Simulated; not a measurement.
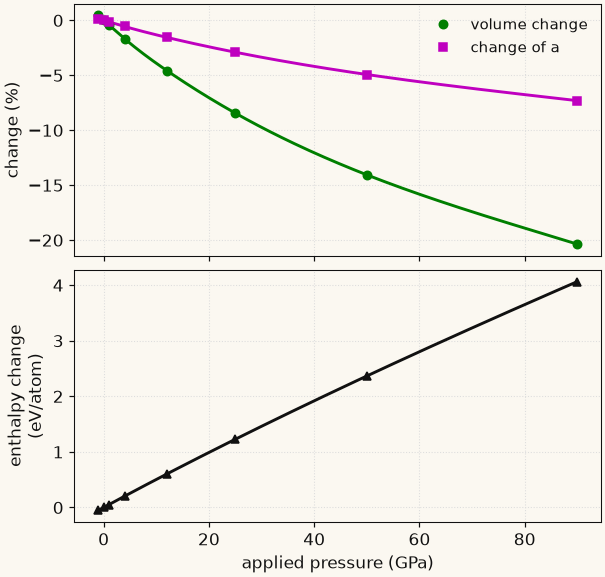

The plot gives the computed volume change, change of a and enthalpy change against applied pressure for HRh, space group Fm-3m (No. 225).

The given structure:
```xyz
2
Lattice="0.0000 2.0197 2.0197 2.0197 0.0000 2.0197 2.0197 2.0197 0.0000" Properties=species:S:1:pos:R:3 pbc="T T T"
H     2.0197    2.0197    2.0197
Rh    0.0000    0.0000    0.0000
```

How it was computed, with an electronic-structure code: volume, enthalpy and cell of a crystal along a series of hydrostatic pressures at zero temperature, keeping its symmetry; changes are against the given cell; the k mesh follows the cell and the gap; plane waves with PAW datasets, Γ-centred k mesh; energies extrapolated to zero smearing. Level: PBE, no spin polarisation.

- wave cutoff: 420 eV
- occupations: Gaussian
- k mesh at zero pressure: 18×18×18
- smearing width at zero pressure: 0.1 eV

The change of b equals the change of a; the change of c equals the change of a.

Question: Read off the course of the volume change.

Answer: It falls from 0.45 % at applied pressure −1 GPa to −20.37 % at 90 GPa.

Question: Read off the course of the change of a.

Answer: It falls from 0.15 % at applied pressure −1 GPa to −7.31 % at 90 GPa.

Question: Read off the course of the enthalpy change.

Answer: It rises from −0.05 eV/atom at applied pressure −1 GPa to 4.06 eV/atom at 90 GPa.

Caveats: far from the equilibrium volume.

Run times: 8 timed runs behind this (inputs of 2 atoms) needed 6.8 to 17 s of wall time each (median 13 s), on one thread of Arm Neoverse V1 (where recorded). Of these: PBE cell relaxation, 17 s. Launch command of the longest: `dft run input.yaml --threads 1 --pin off --max-ram 1331MiB --backend cpu --events-out ev --progress --plain --runs-dir out`. Some hosts were shared, and the program was a development build.
